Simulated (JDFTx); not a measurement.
Geometry relaxation, with input and output: BaC2 (part 3 of 3)

Continued. System: BaC2 (I4/mmm, 3 atoms in the cell). Method: Kohn-Sham DFT of a periodic cell, r2SCAN, SG15-PBE-1.2, no spin polarisation (JDFTx 1.7.0 (patched build)); cutoff 1360.57 eV, 4×4×4 k-mesh, fermi-dirac of 0.05 eV. The structure derives from a Materials Project entry.

Geometry of the input (Å; fractional positions):
```
-2.2035  2.2035  3.6345
2.2035  -2.2035  3.6345
2.2035  2.2035  -3.6345
Ba 0.0000  0.0000  0.0000
C  0.4130  0.4130  0.0000
C  0.5870  0.5870  -0.0000
```

### Log, continued
```
-------- Electronic minimization -----------
Will mix electronic and kinetic density at each iteration.
	FillingsUpdate:  mu: +0.199082342  nElectrons: 18.000000
	FillingsUpdate:  mu: +0.202071129  nElectrons: 18.000000
SCF: Cycle:  0   F: -37.137677507241840   dF: -3.059e-04   |Residual|: 2.586e-02   |deigs|: 2.672e-05
	FillingsUpdate:  mu: +0.201196168  nElectrons: 18.000000
SCF: Cycle:  1   F: -37.137764798248426   dF: -8.729e-05   |Residual|: 1.100e-02   |deigs|: 1.261e-03
	FillingsUpdate:  mu: +0.200769292  nElectrons: 18.000000
[... 9 further cycles ...]
SCF: Cycle: 11   F: -37.137783301437068   dF: -7.900e-10   |Residual|: 1.242e-05   |deigs|: 3.489e-06
	FillingsUpdate:  mu: +0.200881285  nElectrons: 18.000000
SCF: Cycle: 12   F: -37.137783301762809   dF: -3.257e-10   |Residual|: 1.232e-05   |deigs|: 2.016e-06
SCF: Converged (|Delta E|<1.000000e-09 for 2 iters).

Setting wave functions to eigenvectors of Hamiltonian
# Lattice vectors:
R =
[     -4.13983      4.13983      4.13983  ]
[      4.13983     -4.13983      4.13983  ]
[      6.82761      6.82761     -6.82761  ]
unit cell volume = 468.052

# Strain tensor in Cartesian coordinates:
[  -0.00581626            0            0  ]
[            0  -0.00581626            0  ]
[            0            0  -0.00590964  ]

# Stress tensor in Cartesian coordinates [Eh/a0^3]:
[  5.22042e-06            0            0  ]
[            0  5.22042e-06            0  ]
[            0            0 -9.08316e-06  ]

# Ionic positions in lattice coordinates:
ion Ba   0.000000000000000  -0.000000000000000   0.000000000000000 1
ion C   0.413312547452245   0.413312547452245   0.000000000000000 1
ion C   0.586687452547755   0.586687452547755  -0.000000000000000 1

# Forces in Cartesian coordinates:
force Ba  -0.000000000000000   0.000000000000000   0.000000000000000 1
force C  -0.000000000000001  -0.000000000000000  -0.001488252583221 1
force C   0.000000000000001   0.000000000000000   0.001488252583221 1

# Energy components:
   Eewald =      -30.0138813289492568
       EH =        6.6627512361608172
     Eloc =      -23.5714029558537170
      Enl =        3.0317493869507564
      Exc =       -7.1217029954783388
       KE =       13.8747033554365640
-------------------------------------
     Etot =      -37.1377833017331653
       TS =        0.0000000000296453
-------------------------------------
        F =      -37.1377833017628092

LatticeMinimize: Iter:   7  F: -37.137783301762809  |grad|_K:  2.219e-03  alpha:  1.000e+00  linmin: -3.343e-01

-------- Electronic minimization -----------
Will mix electronic and kinetic density at each iteration.
	FillingsUpdate:  mu: +0.200881285  nElectrons: 18.000000
	FillingsUpdate:  mu: +0.202363265  nElectrons: 18.000000
SCF: Cycle:  0   F: -37.137756980627245   dF: -7.849e-05   |Residual|: 1.369e-02   |deigs|: 9.579e-06
	FillingsUpdate:  mu: +0.201875561  nElectrons: 18.000000
SCF: Cycle:  1   F: -37.137781125058325   dF: -2.414e-05   |Residual|: 5.940e-03   |deigs|: 6.536e-04
	FillingsUpdate:  mu: +0.201613328  nElectrons: 18.000000
[... 6 further cycles ...]
SCF: Cycle:  8   F: -37.137786509504529   dF: -9.992e-10   |Residual|: 2.136e-05   |deigs|: 1.169e-05
	FillingsUpdate:  mu: +0.201690873  nElectrons: 18.000000
SCF: Cycle:  9   F: -37.137786510029478   dF: -5.249e-10   |Residual|: 7.286e-06   |deigs|: 1.127e-05
SCF: Converged (|Delta E|<1.000000e-09 for 2 iters).

Setting wave functions to eigenvectors of Hamiltonian
# Lattice vectors:
R =
[     -4.13488      4.13488      4.13488  ]
[      4.13488     -4.13488      4.13488  ]
[      6.82317      6.82317     -6.82317  ]
unit cell volume = 466.631

# Strain tensor in Cartesian coordinates:
[  -0.00700431            0            0  ]
[            0  -0.00700431            0  ]
[            0            0  -0.00655526  ]

# Stress tensor in Cartesian coordinates [Eh/a0^3]:
[  5.20485e-07            0            0  ]
[            0  5.20485e-07            0  ]
[            0            0 -6.02023e-06  ]

# Ionic positions in lattice coordinates:
ion Ba   0.000000000000000  -0.000000000000000   0.000000000000000 1
ion C   0.413193090993710   0.413193090993710   0.000000000000000 1
ion C   0.586806909006291   0.586806909006291  -0.000000000000000 1

# Forces in Cartesian coordinates:
force Ba  -0.000000000000000   0.000000000000000   0.000000000000000 1
force C  -0.000000000000000  -0.000000000000000   0.000094717031032 1
force C  -0.000000000000000   0.000000000000000  -0.000094717031031 1

# Energy components:
   Eewald =      -30.0535193822620954
       EH =        6.6435976953070677
     Eloc =      -23.5134219484603193
      Enl =        3.0322031413039463
      Exc =       -7.1224335232989926
       KE =       13.8757875074141612
-------------------------------------
     Etot =      -37.1377865099962392
       TS =        0.0000000000332404
-------------------------------------
        F =      -37.1377865100294784

LatticeMinimize: Iter:   8  F: -37.137786510029478  |grad|_K:  3.863e-04  alpha:  1.000e+00  linmin:  1.869e-01

-------- Electronic minimization -----------
Will mix electronic and kinetic density at each iteration.
	FillingsUpdate:  mu: +0.201690873  nElectrons: 18.000000
	FillingsUpdate:  mu: +0.201593190  nElectrons: 18.000000
SCF: Cycle:  0   F: -37.137786742738022   dF: -4.223e-07   |Residual|: 6.069e-04   |deigs|: 3.696e-06
	FillingsUpdate:  mu: +0.201610021  nElectrons: 18.000000
SCF: Cycle:  1   F: -37.137786834343942   dF: -9.161e-08   |Residual|: 3.523e-04   |deigs|: 3.723e-05
	FillingsUpdate:  mu: +0.201622027  nElectrons: 18.000000
[... 2 further cycles ...]
SCF: Cycle:  4   F: -37.137786856311067   dF: -5.966e-10   |Residual|: 2.018e-05   |deigs|: 4.838e-06
	FillingsUpdate:  mu: +0.201615879  nElectrons: 18.000000
SCF: Cycle:  5   F: -37.137786856414372   dF: -1.033e-10   |Residual|: 1.193e-05   |deigs|: 3.070e-06
SCF: Converged (|Delta E|<1.000000e-09 for 2 iters).

Setting wave functions to eigenvectors of Hamiltonian
# Lattice vectors:
R =
[     -4.13512      4.13512      4.13512  ]
[      4.13512     -4.13512      4.13512  ]
[      6.82414      6.82414     -6.82414  ]
unit cell volume = 466.749

# Strain tensor in Cartesian coordinates:
[  -0.00694873            0            0  ]
[            0  -0.00694873            0  ]
[            0            0  -0.00641457  ]

# Stress tensor in Cartesian coordinates [Eh/a0^3]:
[  8.00096e-07            0            0  ]
[            0  8.00096e-07            0  ]
[            0            0 -4.76523e-06  ]

# Ionic positions in lattice coordinates:
ion Ba   0.000000000000000  -0.000000000000000   0.000000000000000 1
ion C   0.413199143443363   0.413199143443363   0.000000000000000 1
ion C   0.586800856556637   0.586800856556637  -0.000000000000000 1

# Forces in Cartesian coordinates:
force Ba   0.000000000000000   0.000000000000000   0.000000000000000 1
force C   0.000000000000000  -0.000000000000000   0.000199190908245 1
force C  -0.000000000000000   0.000000000000000  -0.000199190908245 1

# Energy components:
   Eewald =      -30.0508059654136659
       EH =        6.6446507691522108
     Eloc =      -23.5167536643994026
      Enl =        3.0322337939000521
      Exc =       -7.1222499245964030
       KE =       13.8751381349758347
-------------------------------------
     Etot =      -37.1377868563813678
       TS =        0.0000000000330063
-------------------------------------
        F =      -37.1377868564143725

LatticeMinimize: Iter:   9  F: -37.137786856414372  |grad|_K:  4.062e-04  alpha:  1.000e+00  linmin: -6.647e-01

-------- Electronic minimization -----------
Will mix electronic and kinetic density at each iteration.
	FillingsUpdate:  mu: +0.201615879  nElectrons: 18.000000
	FillingsUpdate:  mu: +0.201348504  nElectrons: 18.000000
SCF: Cycle:  0   F: -37.137786433166426   dF: -3.170e-06   |Residual|: 1.798e-03   |deigs|: 3.138e-06
	FillingsUpdate:  mu: +0.201403595  nElectrons: 18.000000
SCF: Cycle:  1   F: -37.137787218833807   dF: -7.857e-07   |Residual|: 1.028e-03   |deigs|: 1.067e-04
	FillingsUpdate:  mu: +0.201441717  nElectrons: 18.000000
[... 3 further cycles ...]
SCF: Cycle:  5   F: -37.137787403852897   dF: -7.508e-10   |Residual|: 3.248e-05   |deigs|: 3.585e-06
	FillingsUpdate:  mu: +0.201422807  nElectrons: 18.000000
SCF: Cycle:  6   F: -37.137787404222280   dF: -3.694e-10   |Residual|: 1.434e-05   |deigs|: 6.601e-06
SCF: Converged (|Delta E|<1.000000e-09 for 2 iters).

Setting wave functions to eigenvectors of Hamiltonian
# Lattice vectors:
R =
[     -4.13578      4.13578      4.13578  ]
[      4.13578     -4.13578      4.13578  ]
[      6.82651      6.82651     -6.82651  ]
unit cell volume = 467.06

# Strain tensor in Cartesian coordinates:
[  -0.00679022            0            0  ]
[            0  -0.00679022            0  ]
[            0            0  -0.00606905  ]

# Stress tensor in Cartesian coordinates [Eh/a0^3]:
[  1.47333e-06            0            0  ]
[            0  1.47333e-06            0  ]
[            0            0 -2.22548e-06  ]

# Ionic positions in lattice coordinates:
ion Ba   0.000000000000000  -0.000000000000000   0.000000000000000 1
ion C   0.413219425007966   0.413219425007966   0.000000000000000 1
ion C   0.586780574992035   0.586780574992035  -0.000000000000000 1

# Forces in Cartesian coordinates:
force Ba  -0.000000000000000   0.000000000000000   0.000000000000000 1
force C  -0.000000000000001   0.000000000000000   0.000348561698542 1
force C   0.000000000000001   0.000000000000001  -0.000348561698542 1

# Energy components:
   Eewald =      -30.0432896791875166
       EH =        6.6477357499707459
     Eloc =      -23.5263968242482910
      Enl =        3.0322643412877848
      Exc =       -7.1218312414350997
       KE =       13.8737302494224242
-------------------------------------
     Etot =      -37.1377874041899503
       TS =        0.0000000000323319
-------------------------------------
        F =      -37.1377874042222800

LatticeMinimize: Iter:  10  F: -37.137787404222280  |grad|_K:  5.256e-04  alpha:  1.000e+00  linmin: -3.896e-01
LatticeMinimize: Converged (|Delta F|<1.000000e-06 for 2 iters).

Dumping 'run.eigStats' ...
	eMin: -0.820555 at state 0 ( [ +0.000000 +0.000000 +0.000000 ] spin 0 )
	HOMO: +0.163862 at state 5 ( [ +0.000000 +0.500000 +0.000000 ] spin 0 )
	mu  : +0.201423
	LUMO: +0.235999 at state 2 ( [ +0.000000 +0.000000 +0.500000 ] spin 0 )
	eMax: +0.527858 at state 7 ( [ +0.250000 +0.250000 +0.250000 ] spin 0 )
	HOMO-LUMO gap: +0.072137
	Optical gap  : +0.097825 at state 2 ( [ +0.000000 +0.000000 +0.500000 ] spin 0 )
Done!
```

### Trajectory as extended XYZ (Å, eV, eV/Å), 11 frames, from step=0 to step=10
```
3
Lattice="-2.2035 2.2035 3.6345 2.2035 -2.2035 3.6345 2.2035 2.2035 -3.6345" Properties=species:S:1:pos:R:3:forces:R:3 step=0 energy=-1010.56309
Ba    0.0000    0.0000    0.0000    0.0000   0.0000   0.0000
C     0.0000    0.0000    3.0020    0.0000   0.0000   0.7660
C     0.0000    0.0000    4.2670    0.0000   0.0000  -0.7660
3
Lattice="-2.2031 2.2031 3.6317 2.2031 -2.2031 3.6317 2.2031 2.2031 -3.6317" Properties=species:S:1:pos:R:3:forces:R:3 step=1 energy=-1010.56585
Ba    0.0000    0.0000    0.0000    0.0000   0.0000   0.0000
C     0.0000    0.0000    3.0076    0.0000   0.0000  -0.5085
C     0.0000    0.0000    4.2557    0.0000   0.0000   0.5085
3
Lattice="-2.2030 2.2030 3.6322 2.2030 -2.2030 3.6322 2.2030 2.2030 -3.6322" Properties=species:S:1:pos:R:3:forces:R:3 step=2 energy=-1010.56745
Ba    0.0000    0.0000    0.0000    0.0000   0.0000   0.0000
C     0.0000    0.0000    3.0050    0.0000   0.0000  -0.0232
C     0.0000    0.0000    4.2594    0.0000   0.0000   0.0232
3
Lattice="-2.2011 2.2011 3.6291 2.2011 -2.2011 3.6291 2.2011 2.2011 -3.6291" Properties=species:S:1:pos:R:3:forces:R:3 step=3 energy=-1010.56826
Ba    0.0000    0.0000    0.0000    0.0000   0.0000   0.0000
C     0.0000    0.0000    3.0015    0.0000   0.0000   0.0552
C     0.0000    0.0000    4.2567    0.0000   0.0000  -0.0552
3
Lattice="-2.2011 2.2011 3.6291 2.2011 -2.2011 3.6291 2.2011 2.2011 -3.6291" Properties=species:S:1:pos:R:3:forces:R:3 step=4 energy=-1010.56826
Ba    0.0000    0.0000    0.0000    0.0000   0.0000   0.0000
C     0.0000    0.0000    3.0020    0.0000   0.0000  -0.0188
C     0.0000    0.0000    4.2563    0.0000   0.0000   0.0188
3
Lattice="-2.1999 2.1999 3.6272 2.1999 -2.1999 3.6272 2.1999 2.1999 -3.6272" Properties=species:S:1:pos:R:3:forces:R:3 step=5 energy=-1010.56873
Ba    0.0000    0.0000    0.0000    0.0000   0.0000   0.0000
C     0.0000    0.0000    3.0000    0.0000   0.0000  -0.0062
C     0.0000    0.0000    4.2544    0.0000   0.0000   0.0062
3
Lattice="-2.1956 2.1956 3.6205 2.1956 -2.1956 3.6205 2.1956 2.1956 -3.6205" Properties=species:S:1:pos:R:3:forces:R:3 step=6 energy=-1010.56982
Ba    0.0000    0.0000    0.0000    0.0000   0.0000   0.0000
C     0.0000    0.0000    2.9944    0.0000   0.0000  -0.1490
C     0.0000    0.0000    4.2466    0.0000   0.0000   0.1490
3
Lattice="-2.1907 2.1907 3.6130 2.1907 -2.1907 3.6130 2.1907 2.1907 -3.6130" Properties=species:S:1:pos:R:3:forces:R:3 step=7 energy=-1010.57057
Ba    0.0000    0.0000    0.0000    0.0000   0.0000   0.0000
C     0.0000    0.0000    2.9866    0.0000   0.0000  -0.0765
C     0.0000    0.0000    4.2394    0.0000   0.0000   0.0765
3
Lattice="-2.1881 2.1881 3.6107 2.1881 -2.1881 3.6107 2.1881 2.1881 -3.6107" Properties=species:S:1:pos:R:3:forces:R:3 step=8 energy=-1010.57065
Ba    0.0000    0.0000    0.0000    0.0000   0.0000   0.0000
C     0.0000    0.0000    2.9838    0.0000   0.0000   0.0049
C     0.0000    0.0000    4.2375    0.0000   0.0000  -0.0049
3
Lattice="-2.1882 2.1882 3.6112 2.1882 -2.1882 3.6112 2.1882 2.1882 -3.6112" Properties=species:S:1:pos:R:3:forces:R:3 step=9 energy=-1010.57066
Ba    0.0000    0.0000    0.0000    0.0000   0.0000   0.0000
C     0.0000    0.0000    2.9843    0.0000   0.0000   0.0102
C     0.0000    0.0000    4.2381    0.0000   0.0000  -0.0102
3
Lattice="-2.1886 2.1886 3.6124 2.1886 -2.1886 3.6124 2.1886 2.1886 -3.6124" Properties=species:S:1:pos:R:3:forces:R:3 step=10 energy=-1010.57068
Ba    0.0000    0.0000    0.0000    0.0000   0.0000   0.0000
C     0.0000    0.0000    2.9855    0.0000   0.0000   0.0179
C     0.0000    0.0000    4.2394    0.0000   0.0000  -0.0179
```

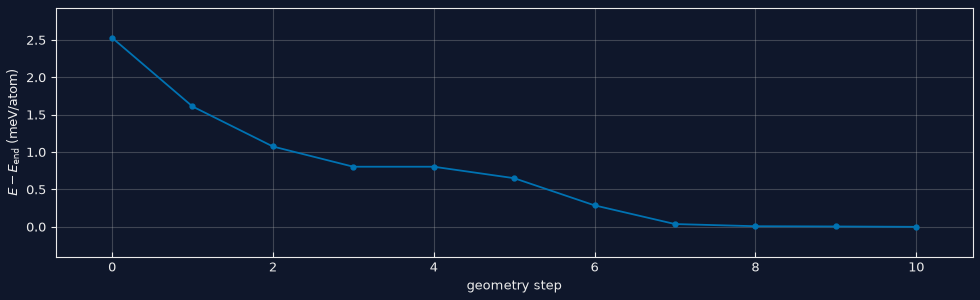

**Figure 1.** Progress of the relaxation, step by step (steps are counted from 0).

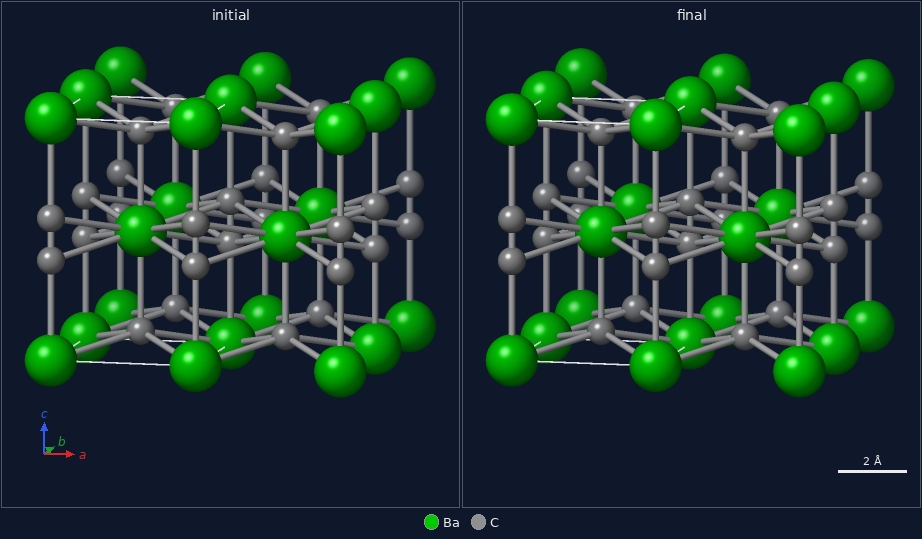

**Figure 2.** Before (left) and after (right) the relaxation, at one scale (ball-and-stick view of the cell 2 times as large as that of the calculation, set on its symmetry axes, repeated 2 × 2 × 1, seen slightly off an axis). After 10 geometry steps the energy has fallen by 2.5 meV per atom. The largest force component goes from 0.77 to 0.018 eV/Å. No atom moves by more than 0.005 Å relative to the cell. The drawn cell changes as follows: a = b 4.407 → 4.377 Å (−0.7 %), c 7.269 → 7.225 Å (−0.6 %); the volume changes by −2.0 %. Among the contacts that change: Ba1–C2 3.180 → 3.158 Å, C2–C3 1.265 → 1.254 Å. The space group stays I4/mmm (No. 139). (Atoms are counted from 1 in the order of the input.)

### Key numbers

| quantity | value |
| --- | --- |
| outcome | converged |
| space group (tolerance 0.01 Å) | I4/mmm (139) |
| electrons treated | 18 |
| free energy | −1010.5707 eV |
| gap on the k-point mesh | 1.96 eV |
| pressure | −0.01 GPa |
| final volume | 69.21 Å³ |
| largest force (length of the vector) at the end | 0.018 eV/Å |
| final cell | a = 4.757 Å, b = 4.757 Å, c = 4.757 Å, α = 125.22°, β = 125.22°, γ = 81.18° |
| hardware | 2 threads of Arm Neoverse V1, 24 GiB of memory available, shared host |

Points of doubt noted for this run: coarse mesh; metagga forces on grid.
